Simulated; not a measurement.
# Energy of SnSeS along an even scaling of the cell

System: SnSeS (P3m1, 3 atoms in the cell).
Method: Kohn-Sham DFT of a periodic cell, r2SCAN, built-in PAW, no spin polarisation.

The 5 runs differ only in the geometry, by an even scaling of the cell at fixed fractional positions. The structure derives from a Materials Project entry.

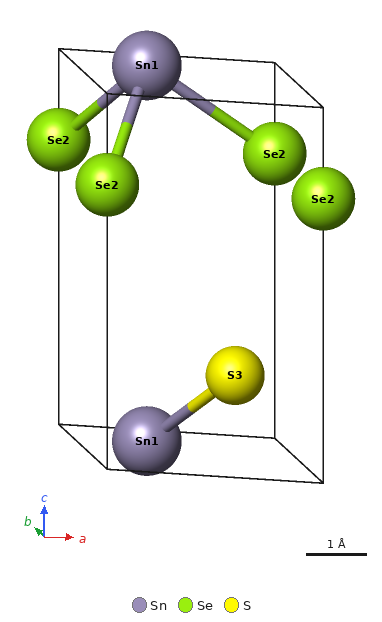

Figure 1. The structure of run 3 (ball-and-stick view of the cell of the calculation, seen slightly off an axis; atoms are numbered from 1 in the order of the input).

### Input of run 3
```yaml
crystal:
  lattice:
    - [3.7851054404, 0.0, 0.0]
    - [-1.8925527202, 3.2779974674, 0.0]
    - [0.0, 0.0, 6.4061720993]
  atoms:
    - { symbol: Sn, position: [0.3333333333, 0.6666666667, 0.00764606] }
    - { symbol: Se, position: [0.0, 0.0, 0.7577104] }
    - { symbol: S, position: [0.6666666667, 0.3333333333, 0.23464454] }
hamiltonian:
  xc: r2scan
  pseudopotentials: { kind: paw }
kpoints:
  mp_grid: { grid: [8, 8, 4] }
scf:
  occupations: { method: fermi_dirac, width: 0.05 }
output:
  forces: true
  stress: true
  eigenvalues: true
```

Command:
```bash
dft run input.yaml --threads 2 --pin off --max-ram 5632MiB --backend cpu --events-out ev --progress --plain --runs-dir out
```

Run 4 differs from it as follows:
```diff
-    - [3.7851054404, 0.0, 0.0]
-    - [-1.8925527202, 3.2779974674, 0.0]
-    - [0.0, 0.0, 6.4061720993]
+    - [3.8096847359, 0.0, 0.0]
+    - [-1.904842368, 3.2992837617, 0.0]
+    - [0.0, 0.0, 6.447771785]
```

### Results, with one run withheld

```tsv
run	volume per atom (Å³)	free energy per atom, from the lowest run given (meV)	pressure (GPa)	gap on the mesh (eV)
1	24.417	20.27	4.96	1.43
2	25.456	0.00	1.43	1.34
3	26.495	0.22	−1.38	1.25
4	27.015	?	?	?
5	27.534	16.71	−3.61	1.17
```

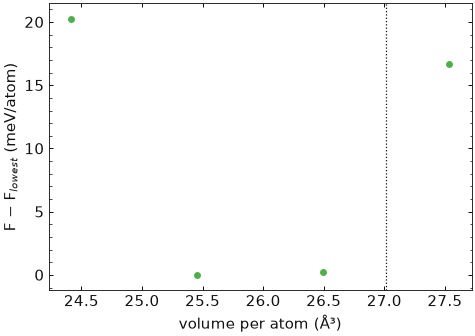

Figure 2. Free energy per atom of the runs given; the dotted line marks run 4.

What should run 4 give?

A quadratic polynomial in V^(−2/3) (the Birch–Murnaghan form), fitted to the 4 runs given, misses them by at most 0.09 meV per atom. With x = V^(−2/3) − 0.11414 Å⁻², it reads F = −2.1659 + 181.01 x + 9.8663e+05 x² (meV per atom). At run 4 it gives 6.58 meV per atom, and the run itself gives 6.66. The slope of the fit gives a pressure −dF/dV of −2.58 GPa there, and the run prints −2.56 GPa. The fit has its minimum at 25.964 Å³ per atom, where V d²F/dV² gives 70.4 GPa. Cell shape and fractional positions are held, so this is the stiffness under even scaling; the relaxed bulk modulus wasn't computed and can be far lower in a crystal of layers, chains or molecules like this one. The gap on the mesh goes, without turning, from 1.43 eV in run 1 to 1.17 eV in run 5; run 4 has 1.21 eV. These are gaps of this functional on this mesh, which can miss the band edges; they aren't the measured gap.

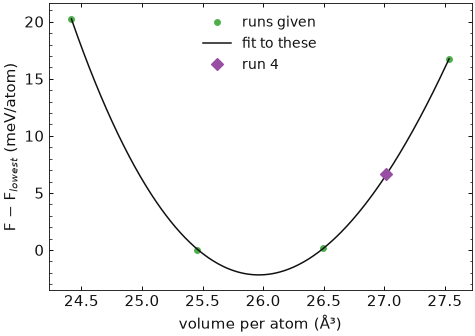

Figure 3. The fit and the withheld run.

### Output, shortened to warnings, some set-up lines, iterations and results (run 4)
```
Basis set: ecut = 500 eV, 2033 PW (Γ), exchange–correlation on 120×120×192 points (64 copies of the dense FFT grid, shifted against one another)
Symmetry: 6 space group operations
k-points: 35 of 256 (time reversal used)
Initial density: superposition of atomic densities (neutral atoms: chi_scale 0, normalization atom), corrected by the library's trained network
[...]
SCF iter   1: F=—  HF=-12423.880640 eV  |F-HF|=—  |Δ(HF+E_count)|=         —  Δρ=6.75e-3  dr2=6.32e-2  dr2_τ=9.39e-3  ethr=1.77e-3  ⟨swp⟩=6.1  Hψ=3781  notcnv=0
SCF iter   2: F=—  HF=-12423.890608 eV  |F-HF|=—  |Δ(HF+E_count)|=   9.97e-3  Δρ=3.06e-3  dr2=5.39e-3  dr2_τ=4.32e-4  ethr=1.76e-4  ⟨swp⟩=2.9  Hψ=1739  notcnv=0
SCF iter   3: F=—  HF=-12423.890773 eV  |F-HF|=—  |Δ(HF+E_count)|=   1.65e-4  Δρ=1.38e-3  dr2=1.01e-3  dr2_τ=2.76e-5  ethr=1.50e-5  ⟨swp⟩=2.4  Hψ=1412  notcnv=0
SCF iter   4: F=—  HF=-12423.890827 eV  |F-HF|=—  |Δ(HF+E_count)|=   5.36e-5  Δρ=2.34e-4  dr2=3.92e-5  dr2_τ=2.66e-6  ethr=2.81e-6  ⟨swp⟩=2.9  Hψ=1056  notcnv=0
SCF iter   5: F=—  HF=-12423.890830 eV  |F-HF|=—  |Δ(HF+E_count)|=   2.99e-6  Δρ=6.44e-5  dr2=2.13e-6  dr2_τ=5.10e-8  ethr=1.09e-7  ⟨swp⟩=2.0  Hψ=1393  notcnv=0
SCF iter   6: F=-12423.890831 eV  HF=-12423.890831 eV  |F-HF|=2.36e-9  |Δ(HF+E_count)|=   1.80e-6  Δρ=7.96e-6  dr2=9.35e-8  dr2_τ=1.54e-9  ethr=2.78e-10  ⟨swp⟩=4.4  Hψ=3698  …
SCF 1 converged in 6 iterations: F = -12423.890831 eV  dr2 = 9.35e-8
SCF converged after 6 iterations
Free energy (F): -12423.890831 eV
Harris-Foulkes:  -12423.890831 eV  (|F-HF|=2.36e-9)
Internal energy: -12423.890831 eV  (E = F + TS)
E sigma→0 (E₀):  -12423.890831 eV
Entropy (-TS):   -0.000001 eV (-0.000 meV/atom)
Fermi energy:    6.278824 eV
--- Per-component energies (eV) ---
  E_band       = -567.625481
  E_kinetic    = 409.677588
  E_local      = -4459.218501  (includes V_loc(G=0)·N_el)
  E_nonlocal   = -598.145378
  E_hartree    = 2268.007331
  E_xc         = -561.530147
  E_vxc        = -300.575776  (∫ρ·V_xc dr)
  E_paw        = -6699.805402  (= ΣΔE_a)
  E_vpaw       = -171.377995  (= ΣTr[D̂ρ^β])
  E_aug_tail   = -0.000207  (compensation charges beyond the density's cutoff)
  E_vtau       = 15.995977  (kinetic-family band-sum trace: ∫τ·v_τ [+ j·A + Jᵃ·Aᵃ] dr)
  E_ewald      = -2781.736899
  E_core_change = -1.139217  (= ΣΔE_core)
  E_smearing   = -0.000001  (= −TS)
  E_closure    = 0.000000  (closes the sum)
  Σ components = -12423.890831   (vs F -12423.890831, Δ=0.00e0)
--- Forces (eV/Å), atoms counted from 1 ---
  atom   1  Sn    -0.00000000     0.00000000    -0.04129210
  atom   2  Se    -0.00000000     0.00000000     0.37912825
  atom   3  S      0.00000000    -0.00000000    -0.33783408
  max |Σ_I F_I| component: 2.08e-6 eV/Å
--- Stress (GPa, compression-positive) ---
       -2.684547      -0.000000       0.000000
       -0.000000      -2.684547      -0.000000
        0.000000      -0.000000      -2.324179
  P = ⅓ Tr σ = -2.5644 GPa (-25.644 kbar)
```

Cost: 5 timed runs behind this (r2SCAN single point; inputs of 3 atoms) needed 7.6 to 10 s of wall time each (median 8.2 s), on 2 threads of AMD EPYC 7R43 (Zen 3). The hosts were shared, so the times are rough. The program was a development build.
